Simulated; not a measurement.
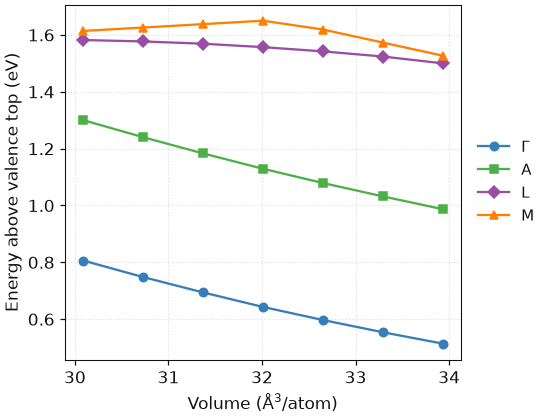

Lowest conduction level at each named k point, counted from the valence-band top at Γ.

System: InSe, space group P-6m2 (No. 187), 8 atoms in the cell. The cell is scaled at fixed shape and fractional positions. At 32.01 Å³/atom, a = 4.047 Å, c = 18.052 Å (hexagonal axes). Level of theory: PBEsol, all-electron LAPW, no spin polarisation, no spin-orbit coupling, 8×8×2 k mesh, Fermi-Dirac smearing of 0.05 eV.

How does each level move from 30.09 Å³/atom to 33.93 Å³/atom?

Γ falls by 0.30 eV, A falls by 0.31 eV, L falls by 0.08 eV and M falls by 0.08 eV.

What are the deformation potentials dE/d ln V?

Straight lines against ln V have slopes of −2.4 eV at Γ, −2.6 eV at A and −0.7 eV at L. No slope is given for M, where the curve bends too much.

Which of these conduction levels is lowest, and does that change?

The lowest is the one at Γ, over the whole range, so among these points the gap stays direct.

The values:
| volume | Γ (eV) | A (eV) | L (eV) | M (eV) |
| --- | --- | --- | --- | --- |
| 30.09 Å³/atom | 0.81 | 1.30 | 1.58 | 1.61 |
| 30.73 Å³/atom | 0.75 | 1.24 | 1.58 | 1.63 |
| 31.37 Å³/atom | 0.69 | 1.18 | 1.57 | 1.64 |
| 32.01 Å³/atom | 0.64 | 1.13 | 1.56 | 1.65 |
| 32.65 Å³/atom | 0.60 | 1.08 | 1.54 | 1.62 |
| 33.29 Å³/atom | 0.55 | 1.03 | 1.52 | 1.57 |
| 33.93 Å³/atom | 0.51 | 0.99 | 1.50 | 1.53 |

Spin-orbit coupling is left out, which matters for In and Se. LDA, GGA and most meta-GGA functionals understate gaps. Most measured crystals of this composition in the Crystallography Open Database have another space group (No. 160). This functional lacks dispersion, which binds the layers, so the pressure across them comes out too large. The mesh misses K and H, where a smaller gap can lie.

Timing: 7 timed runs behind this (PBEsol single point; inputs of 8 atoms) took 82 to 88 s of wall time each (median 83 s), on 4 threads of AMD EPYC 7R43 (Zen 3). Launch command: `dft run input.yaml --threads 4 --pin off --max-ram 12288MiB --backend cpu --events-out ev --progress --plain --runs-dir out`. The hosts were shared with other jobs. The program was a development build.
